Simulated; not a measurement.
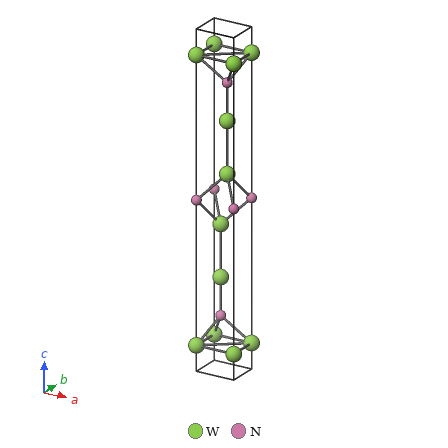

System: W₂N, space group P-3m1 (No. 164). The picture shows the cell.

The given structure:
```
CELL_PARAMETERS angstrom
2.83274 0.00000 0.00000
-1.41637 2.45323 0.00000
0.00000 0.00000 17.58963
ATOMIC_POSITIONS crystal
W 0.00000 0.00000 0.07587
W 0.00000 0.00000 0.92413
W 0.33333 0.66667 0.26229
W 0.66667 0.33333 0.73771
W 0.33333 0.66667 0.41742
W 0.66667 0.33333 0.58258
N 0.00000 0.00000 0.50000
N 0.33333 0.66667 0.15039
N 0.66667 0.33333 0.84961
```

Calculation: one atom of a crystal moved along a line, all else fixed, by plane-wave density functional theory with PAW datasets, free energies less that of the undisturbed cell, pressure positive in compression; scalar-relativistic. Level: PBE, no spin polarisation.

wave cutoff 420 eV; k mesh 18×18×4; occupations Gaussian; smearing width 0.15 eV; k shift (0, 0, 0) (mesh steps); start relaxed; moved atom 7; direction (−0.6475, −0.3738, −0.6641) (Cartesian unit vector).

What does the calculation give for the energy change, force along the direction (sum over moved atoms) and pressure against displacement? The displacement takes the values −0.3, −0.1, 0.0, 0.2 Å.

The energy rises on both sides of the starting structure, which is therefore a minimum along this path. The energy change is 0.5325 eV/cell at displacement −0.3 Å and 0.2133 eV/cell at 0.2 Å; the lowest computed point is at displacement 0.0 Å (0.0000 eV/cell). The force along the direction (sum over moved atoms) falls from 4.18 eV/Å at displacement −0.3 Å to −2.32 eV/Å at 0.2 Å, and changes sign near 0.0 Å. The pressure goes from 3.156 GPa at displacement −0.3 Å to 1.440 GPa at 0.2 Å, not monotonically, with a low of 0.182 GPa at 0.0 Å.

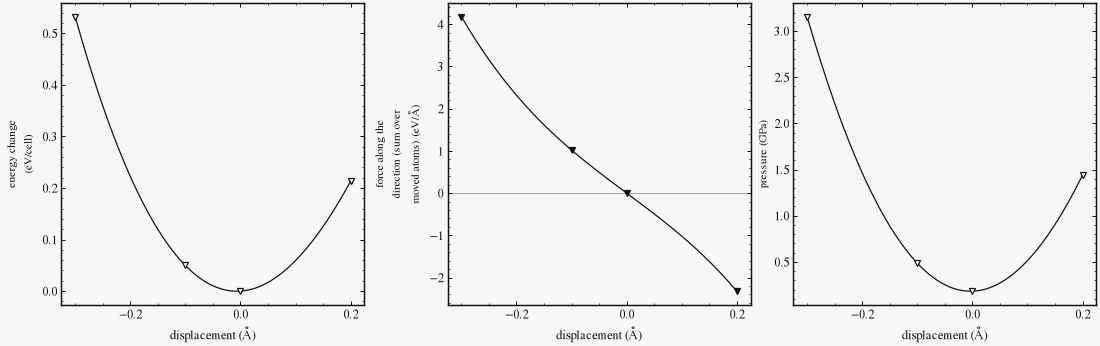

Note: no spin polarisation, a magnetic state may lie lower.

Timing: 4 of the runs behind this (PBE single point; inputs of 9 atoms) took 43 s to 3.1 min of wall time each, on 2 threads of Arm Neoverse V2. Launch command: `dft run input.yaml --threads 2 --pin off --max-ram 5120MiB --backend cpu --events-out ev --progress --plain --runs-dir out`. The hosts were shared, so the times are rough. The program was a development build.
